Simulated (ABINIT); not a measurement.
**Bethe–Salpeter calculation, with input and output: ScF3 (part 3 of 3)**

ScF3 (Pm-3m, 4 atoms in the cell); Kohn-Sham DFT of a periodic cell, WC, PseudoDojo NC SR PBEsol v0.4.1 standard, BSE, no spin polarisation (ABINIT 10.8.3); cutoff 1142.88 eV, 4×4×4 k-mesh, fixed occupations. The structure derives from an entry of the Crystallography Open Database.

Geometry of the input (Å; fractional positions):
```
4.0125  0.0000  0.0000
0.0000  4.0125  0.0000
0.0000  0.0000  4.0125
Sc 0.0000  0.0000  0.0000
F  0.0000  0.0000  0.5000
F  0.0000  0.5000  0.0000
F  0.5000  0.0000  0.0000
```

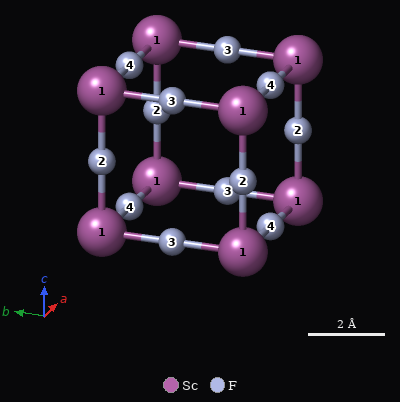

**Figure 1.** The input geometry (ball-and-stick view of the cell of the calculation, seen at an oblique angle; atoms are numbered from 1 in the order of the input). An atom can appear more than once, as a periodic image.

### Output, continued
```
292 (  7.85  0.00)
293 (  7.85  0.00)
294 (  7.86  0.00)
295 (  7.86  0.00)
296 (  7.86  0.00)
297 (  7.86  0.00)
298 (  7.87  0.00)
299 (  7.87  0.00)
300 (  7.87  0.00)
301 (  7.87  0.00)
302 (  7.87  0.00)
303 (  7.87  0.00)
304 (  7.88  0.00)
305 (  7.88  0.00)
306 (  7.88  0.00)
307 (  7.88  0.00)
308 (  7.88  0.00)
309 (  7.88  0.00)
310 (  7.89  0.00)
311 (  7.89  0.00)
312 (  7.89  0.00)
313 (  7.89  0.00)
314 (  7.89  0.00)
315 (  7.90  0.00)
316 (  7.90  0.00)
317 (  7.90  0.00)
318 (  7.90  0.00)
319 (  7.91  0.00)
320 (  7.91  0.00)
321 (  7.91  0.00)
322 (  7.91  0.00)
323 (  7.91  0.00)
324 (  7.91  0.00)
325 (  7.92  0.00)
326 (  7.92  0.00)
327 (  7.92  0.00)
328 (  7.92  0.00)
329 (  7.93  0.00)
330 (  7.93  0.00)
331 (  7.93  0.00)
332 (  7.93  0.00)
333 (  7.94  0.00)
334 (  7.94  0.00)
335 (  7.94  0.00)
336 (  7.94  0.00)
337 (  7.94  0.00)
338 (  7.95  0.00)
339 (  7.95  0.00)
340 (  7.95  0.00)
341 (  7.96  0.00)
342 (  7.96  0.00)
343 (  7.96  0.00)
344 (  7.96  0.00)
345 (  7.97  0.00)
346 (  7.97  0.00)
347 (  7.97  0.00)
348 (  7.98  0.00)
349 (  7.98  0.00)
350 (  7.98  0.00)
351 (  7.98  0.00)
352 (  7.98  0.00)
353 (  7.99  0.00)
354 (  8.00  0.00)
355 (  8.00  0.00)
356 (  8.00  0.00)
357 (  8.00  0.00)
358 (  8.00  0.00)
359 (  8.01  0.00)
360 (  8.01  0.00)
361 (  8.01  0.00)
362 (  8.01  0.00)
363 (  8.02  0.00)
364 (  8.02  0.00)
365 (  8.02  0.00)
366 (  8.02  0.00)
367 (  8.03  0.00)
368 (  8.03  0.00)
369 (  8.03  0.00)
370 (  8.03  0.00)
371 (  8.04  0.00)
372 (  8.04  0.00)
373 (  8.04  0.00)
374 (  8.04  0.00)
375 (  8.04  0.00)
376 (  8.05  0.00)
377 (  8.05  0.00)
378 (  8.05  0.00)
379 (  8.05  0.00)
380 (  8.05  0.00)
381 (  8.05  0.00)
382 (  8.06  0.00)
383 (  8.06  0.00)
384 (  8.06  0.00)
385 (  8.06  0.00)
386 (  8.07  0.00)
387 (  8.07  0.00)
388 (  8.07  0.00)
389 (  8.07  0.00)
390 (  8.08  0.00)
391 (  8.08  0.00)
392 (  8.08  0.00)
393 (  8.08  0.00)
394 (  8.09  0.00)
395 (  8.09  0.00)
396 (  8.10  0.00)
397 (  8.10  0.00)
398 (  8.10  0.00)
399 (  8.10  0.00)
400 (  8.10  0.00)

 Macroscopic dielectric function:
 omega [eV] <KS_RPA_nlf>  <GW_RPA_nlf>  <BSE>
   0.0000   1.2433   0.0000   1.2097   0.0000   1.2876   0.0000
   0.0500   1.2433   0.0001   1.2098   0.0001   1.2876   0.0002
   0.1000   1.2433   0.0003   1.2098   0.0002   1.2877   0.0004
   0.1500   1.2434   0.0004   1.2098   0.0003   1.2878   0.0006
   0.2000   1.2435   0.0005   1.2099   0.0003   1.2879   0.0009
   0.2500   1.2436   0.0007   1.2099   0.0004   1.2881   0.0011
   0.3000   1.2437   0.0008   1.2100   0.0005   1.2883   0.0013
   0.3500   1.2438   0.0009   1.2101   0.0006   1.2885   0.0015
   0.4000   1.2440   0.0011   1.2102   0.0007   1.2888   0.0017
   0.4500   1.2442   0.0012   1.2103   0.0008   1.2891   0.0020

 Writing KS-RPA macroscopic dielectric function without local fields to file: runo_DS3_RPA_NLF_MDF
 Writing GW-RPA macroscopic dielectric function without local fields to file: runo_DS3_GW_NLF_MDF
 Writing EXC Macroscopic dielectric function to file: runo_DS3_EXC_MDF

== END DATASET(S) ==============================================================
================================================================================

 -outvars: echo values of variables after computation  --------
            acell      7.5824315888E+00  7.5824315888E+00  7.5824315888E+00 Bohr
           etotal1    -1.2249499771E+02
           etotal3     0.0000000000E+00
            fcart1    -0.0000000000E+00 -0.0000000000E+00 -0.0000000000E+00
                      -0.0000000000E+00 -0.0000000000E+00 -0.0000000000E+00
                      -0.0000000000E+00 -0.0000000000E+00 -0.0000000000E+00
                      -0.0000000000E+00 -0.0000000000E+00 -0.0000000000E+00
            fcart3     0.0000000000E+00  0.0000000000E+00  0.0000000000E+00
                       0.0000000000E+00  0.0000000000E+00  0.0000000000E+00
                       0.0000000000E+00  0.0000000000E+00  0.0000000000E+00
                       0.0000000000E+00  0.0000000000E+00  0.0000000000E+00
           strten1    -1.8978840789E-05 -1.8978840789E-05 -1.8978840789E-05
                       0.0000000000E+00  0.0000000000E+00  0.0000000000E+00
           strten3     0.0000000000E+00  0.0000000000E+00  0.0000000000E+00
                       0.0000000000E+00  0.0000000000E+00  0.0000000000E+00
           xangst      0.0000000000E+00  0.0000000000E+00  0.0000000000E+00
                       0.0000000000E+00  0.0000000000E+00  2.0062249987E+00
                       0.0000000000E+00  2.0062249987E+00  0.0000000000E+00
                       2.0062249987E+00  0.0000000000E+00  0.0000000000E+00
             xred      0.0000000000E+00  0.0000000000E+00  0.0000000000E+00
                       0.0000000000E+00  0.0000000000E+00  5.0000000000E-01
                       0.0000000000E+00  5.0000000000E-01  0.0000000000E+00
                       5.0000000000E-01  0.0000000000E+00  0.0000000000E+00
 Calculation completed.
```

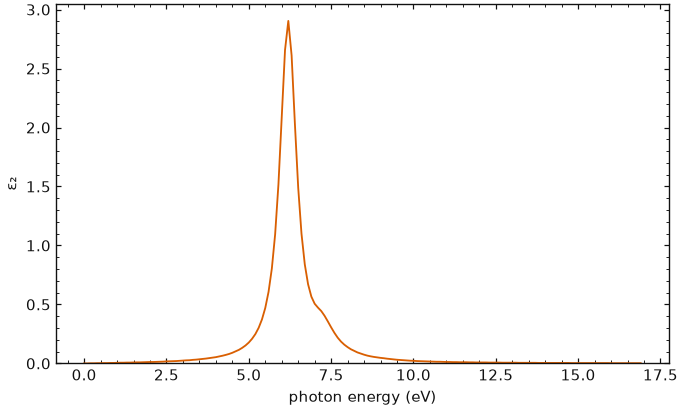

**Figure 2.** Imaginary part of the dielectric function (first component that the program prints). The highest peak, 2.9, lies at 6.20 eV.

### Key numbers

- outcome: converged
- space group (tolerance 0.01 Å): Pm-3m (221)
- electrons treated: 32
- free energy: −3333.2587 eV
- Fermi energy: −2.083 eV
- pressure: 0.56 GPa
- largest force (length of the vector): under 0.001 eV/Å
- hardware: 1 thread of Intel Xeon (Granite Rapids), 32 GiB of memory available, shared host
- wall time: 3.2 min
- peak memory: 0.84 GiB

### Notes

Further notes kept with the run: Wrong value for nkref: nkref= 64 nkbz= 3072 nkbzmx =6144; Hacking the rottb tables!. Points of doubt noted for this run: k mesh coarse for spectra.
